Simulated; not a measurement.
# What a change does: single-point calculation on Cu

System: Cu (4 atoms in the cell).
Method of the first run: DFT, PBE, plane waves, PAW, no spin polarisation.

The structure derives from a Materials Project entry. Text and figures count atoms from 1; the logs count them from 0 in places.

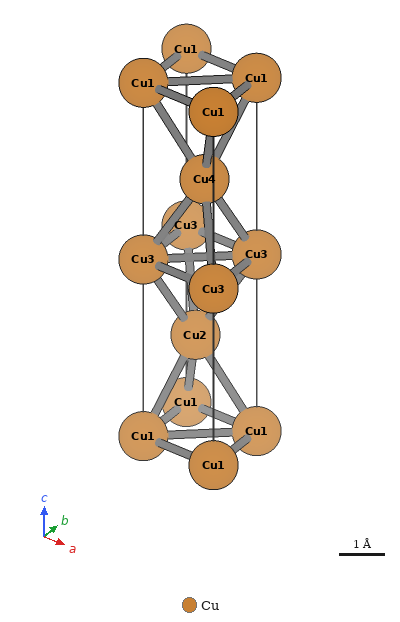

The input geometry (ball-and-stick view of the cell of the calculation, seen slightly off an axis; atoms are numbered from 1 in the order of the input).

The input, the first run:
```yaml
crystal:
  lattice:
    - [2.56704129, 0.0, 0.0]
    - [-1.283520645, 2.2231229697, 0.0]
    - [0.0, 0.0, 8.3865575156]
  atoms:
    - { symbol: Cu, position: [0.0, 0.0, 0.0] }
    - { symbol: Cu, position: [0.3333333333, 0.6666666667, 0.25] }
    - { symbol: Cu, position: [0.0, 0.0, 0.5] }
    - { symbol: Cu, position: [0.6666666667, 0.3333333333, 0.75] }
basis:
  ecutwfc: 420
kpoints:
  mp_grid: { grid: [18, 18, 6] }
hamiltonian:
  xc: pbe
scf:
  occupations: { method: gaussian, width: 0.1 }
  convergence: { dr2_threshold: 1.0e-06 }
output:
  forces: true
  eigenvalues: true
  stress: true
```

Command:
```bash
dft run input.yaml --threads 1 --pin off --max-ram 3072MiB --backend cpu --events-out ev --progress --plain --runs-dir out
```

Hardware: 1 thread of Intel Xeon (Granite Rapids), 32 GiB of memory available, shared host.

Output, shortened to warnings, some set-up lines, iterations and results (the first run):
```
Warning: scf.convergence.dr2_threshold = 1e-6 eV is looser than this run's default, which is 1e-7 eV or tighter. The error in the forces grows as the threshold's square root, so leave the key out unless less accurate forces are enough
Warning: output.stress: scf.convergence.dr2_threshold = 1e-6 eV is looser than the 4e-10 eV advised for a printed stress (1e-10 eV for each atom of the cell: 4). What an SCF threshold leaves in a stress goes as its square root, and in the free energy as the threshold itself, and one threshold admits the most on a small cell: of the crystals measured, under no hybrid functional and no lock of the …
Basis set: ecut = 420 eV, 959 PW (Γ), exchange–correlation on 36×36×120 points (8 copies of the dense FFT grid, shifted against one another)
Symmetry: 24 space group operations
k-points: 148 of 1944
Initial density: superposition of atomic densities (neutral atoms: chi_scale 0, normalization atom), corrected by the library's trained network
[...]
SCF iter   1: F=—  HF=-26500.680935 eV  |F-HF|=—  |Δ(HF+E_count)|=         —  Δρ=1.34e-3  dr2=5.62e-4  ethr=1.77e-3  ⟨swp⟩=5.1  Hψ=21177  notcnv=0  defer=185
SCF iter   2: F=—  HF=-26500.681378 eV  |F-HF|=—  |Δ(HF+E_count)|=   4.43e-4  Δρ=7.20e-4  dr2=1.80e-4  ethr=7.40e-7  ⟨swp⟩=2.1  Hψ=13856  notcnv=0  defer=197
SCF iter   3: F=—  HF=-26500.681457 eV  |F-HF|=—  |Δ(HF+E_count)|=   7.93e-5  Δρ=3.82e-4  dr2=7.11e-5  ethr=2.37e-7  ⟨swp⟩=2.0  Hψ=9253  notcnv=0  defer=197
SCF iter   4: F=—  HF=-26500.681450 eV  |F-HF|=—  |Δ(HF+E_count)|=   6.92e-6  Δρ=7.64e-5  dr2=5.61e-6  ethr=9.36e-8  ⟨swp⟩=2.5  Hψ=9441  notcnv=0  defer=197
SCF iter   5: F=-26500.681449 eV  HF=-26500.681450 eV  |F-HF|=4.90e-7  |Δ(HF+E_count)|=   4.41e-7  Δρ=4.96e-5  dr2=8.74e-7  ethr=7.38e-9  ⟨swp⟩=2.1  Hψ=8649  notcnv=0  …
SCF iter   6: F=-26500.681450 eV  HF=-26500.681450 eV  |F-HF|=2.36e-7  |Δ(HF+E_count)|=   9.60e-8  Δρ=2.44e-5  dr2=1.95e-7  ethr=1.15e-9  ⟨swp⟩=6.2  Hψ=28512  notcnv=0
SCF 1 converged in 6 iterations: F = -26500.681450 eV  dr2 = 1.95e-7
SCF converged after 6 iterations
Free energy (F): -26500.681450 eV
Harris-Foulkes:  -26500.681450 eV  (|F-HF|=2.36e-7)
Internal energy: -26500.674165 eV  (E = F + TS)
E sigma→0 (E₀):  -26500.677807 eV
Entropy (-TS):   -0.007285 eV (-1.821 meV/atom)
Fermi energy:    16.447635 eV
--- Per-component energies (eV) ---
  E_band       = -1455.579328
  E_kinetic    = 1199.191347
  E_local      = -16298.238930  (includes V_loc(G=0)·N_el)
  E_nonlocal   = 1559.788611
  E_hartree    = 7176.934923
  E_xc         = -357.896862
  E_vxc        = -461.835305  (∫ρ·V_xc dr)
  E_paw        = -6652.007084  (= ΣΔE_a)
  E_vpaw       = -1808.304723  (= ΣTr[D̂ρ^β])
  E_aug_tail   = 0.000994  (compensation charges beyond the density's cutoff)
  E_ewald      = -13128.447163
  E_smearing   = -0.007285  (= −TS)
  E_closure    = -0.000000  (closes the sum)
  Σ components = -26500.681450   (vs F -26500.681450, Δ=0.00e0)
--- Forces (eV/Å), atoms counted from 1 ---
  atom   1  Cu     0.00000000     0.00000000    -0.00000000
  atom   2  Cu     0.00000000     0.00000000    -0.00000000
  atom   3  Cu     0.00000000     0.00000000     0.00000000
  atom   4  Cu    -0.00000000     0.00000000     0.00000000
  max |Σ_I F_I| component: 2.10e-30 eV/Å
--- Stress (GPa, compression-positive) ---
        0.000174       0.000000       0.000000
        0.000000       0.000174       0.000000
        0.000000       0.000000       0.002329
  P = ⅓ Tr σ = 0.0009 GPa (0.009 kbar)
```

For the second run the input was changed thus:
```diff
-    - [2.56704129, 0.0, 0.0]
-    - [-1.283520645, 2.2231229697, 0.0]
-    - [0.0, 0.0, 8.3865575156]
+    - [2.5657481827, 0.0, 0.0]
+    - [-1.2828740913, 2.2220031059, 0.0]
+    - [0.0, 0.0, 8.3978856937]
-  convergence: { dr2_threshold: 1.0e-06 }
```

Predict how the results change.

With the same functional and potentials, the second run lies 0.01 meV per atom higher. The SCF takes 7 iterations against 6.

Output, shortened to warnings, some set-up lines, iterations and results (the second run):
```
Basis set: ecut = 420 eV, 959 PW (Γ), exchange–correlation on 36×36×120 points (8 copies of the dense FFT grid, shifted against one another)
Symmetry: 24 space group operations
k-points: 148 of 1944
Initial density: superposition of atomic densities (neutral atoms: chi_scale 0, normalization atom), corrected by the library's trained network
[...]
SCF iter   1: F=—  HF=-26500.680884 eV  |F-HF|=—  |Δ(HF+E_count)|=         —  Δρ=1.34e-3  dr2=5.65e-4  ethr=1.77e-3  ⟨swp⟩=5.1  Hψ=21162  notcnv=0  defer=185
SCF iter   2: F=—  HF=-26500.681311 eV  |F-HF|=—  |Δ(HF+E_count)|=   4.27e-4  Δρ=7.18e-4  dr2=1.80e-4  ethr=7.43e-7  ⟨swp⟩=2.2  Hψ=13894  notcnv=0  defer=199
SCF iter   3: F=—  HF=-26500.681390 eV  |F-HF|=—  |Δ(HF+E_count)|=   7.82e-5  Δρ=3.82e-4  dr2=7.14e-5  ethr=2.37e-7  ⟨swp⟩=2.0  Hψ=9228  notcnv=0  defer=199
SCF iter   4: F=—  HF=-26500.681394 eV  |F-HF|=—  |Δ(HF+E_count)|=   4.83e-6  Δρ=7.63e-5  dr2=5.63e-6  ethr=9.40e-8  ⟨swp⟩=2.5  Hψ=9481  notcnv=0  defer=199
SCF iter   5: F=—  HF=-26500.681394 eV  |F-HF|=—  |Δ(HF+E_count)|=   4.29e-7  Δρ=4.99e-5  dr2=8.81e-7  ethr=7.41e-9  ⟨swp⟩=2.1  Hψ=8670  notcnv=0  defer=199
SCF iter   6: F=—  HF=-26500.681394 eV  |F-HF|=—  |Δ(HF+E_count)|=   9.74e-8  Δρ=2.46e-5  dr2=1.99e-7  ethr=1.16e-9  ⟨swp⟩=2.0  Hψ=9598  notcnv=0  defer=199
SCF iter   7: F=-26500.681394 eV  HF=-26500.681394 eV  |F-HF|=5.72e-9  |Δ(HF+E_count)|=   3.16e-8  Δρ=5.10e-6  dr2=1.28e-8  ethr=1.32e-10  ⟨swp⟩=7.7  Hψ=28300  notcnv=0
SCF 1 converged in 7 iterations: F = -26500.681394 eV  dr2 = 1.28e-8
SCF converged after 7 iterations
Free energy (F): -26500.681394 eV
Harris-Foulkes:  -26500.681394 eV  (|F-HF|=5.72e-9)
Internal energy: -26500.674075 eV  (E = F + TS)
E sigma→0 (E₀):  -26500.677734 eV
Entropy (-TS):   -0.007319 eV (-1.830 meV/atom)
Fermi energy:    16.439813 eV
--- Per-component energies (eV) ---
  E_band       = -1456.049651
  E_kinetic    = 1199.175565
  E_local      = -16300.689372  (includes V_loc(G=0)·N_el)
  E_nonlocal   = 1559.794289
  E_hartree    = 7177.902548
  E_xc         = -357.886916
  E_vxc        = -461.821629  (∫ρ·V_xc dr)
  E_paw        = -6652.023992  (= ΣΔE_a)
  E_vpaw       = -1808.323319  (= ΣTr[D̂ρ^β])
  E_aug_tail   = 0.000981  (compensation charges beyond the density's cutoff)
  E_ewald      = -13126.947178
  E_smearing   = -0.007319  (= −TS)
  E_closure    = 0.000000  (closes the sum)
  Σ components = -26500.681394   (vs F -26500.681394, Δ=0.00e0)
--- Forces (eV/Å), atoms counted from 1 ---
  atom   1  Cu     0.00000000     0.00000000    -0.00000000
  atom   2  Cu     0.00000000    -0.00000000     0.00000000
  atom   3  Cu     0.00000000    -0.00000000     0.00000000
  atom   4  Cu    -0.00000000     0.00000000     0.00000000
  max |Σ_I F_I| component: 2.10e-30 eV/Å
--- Stress (GPa, compression-positive) ---
        0.051425       0.000000       0.000000
       -0.000000       0.051425       0.000000
        0.000000       0.000000      -0.246969
  P = ⅓ Tr σ = -0.0480 GPa (-0.480 kbar)
```

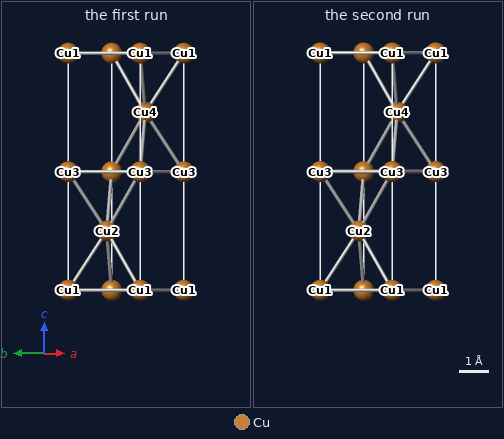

The two input geometries at one scale (ball-and-stick view of the cell of the calculation, seen at an oblique angle). No atom moves by more than 0.005 Å relative to the cell. The drawn cell changes at constant volume: a = b 2.567 → 2.566 Å (−0.1 %), c 8.387 → 8.398 Å (+0.1 %).

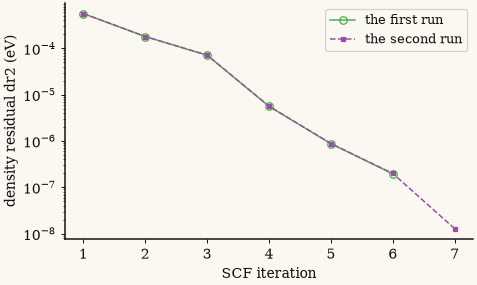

Convergence of the two runs: density residual dr2 against the SCF iteration. The first run takes 6 iterations in all, and the second run takes 7.

The two runs side by side:

```csv
quantity,the first run,the second run
outcome,converged,converged
free energy per atom (eV),−6625.1704,−6625.1703
"energy per atom, smearing taken to zero (eV)",−6625.1695,−6625.1694
gap on the mesh (eV),0.00,0.00
pressure (GPa),0.00,−0.05
largest force (eV/Å),0.000,0.000
SCF iterations,6,7
irreducible k-points,148,148
plane waves at Γ,959,959
wall time (shared host),6.7 s,6.3 s
```

For the first run: Warnings: the SCF threshold is loose for the printed forces; the SCF threshold is looser than advised for the printed stress. For the second run: Results for this metal are sensitive to the k-point mesh.
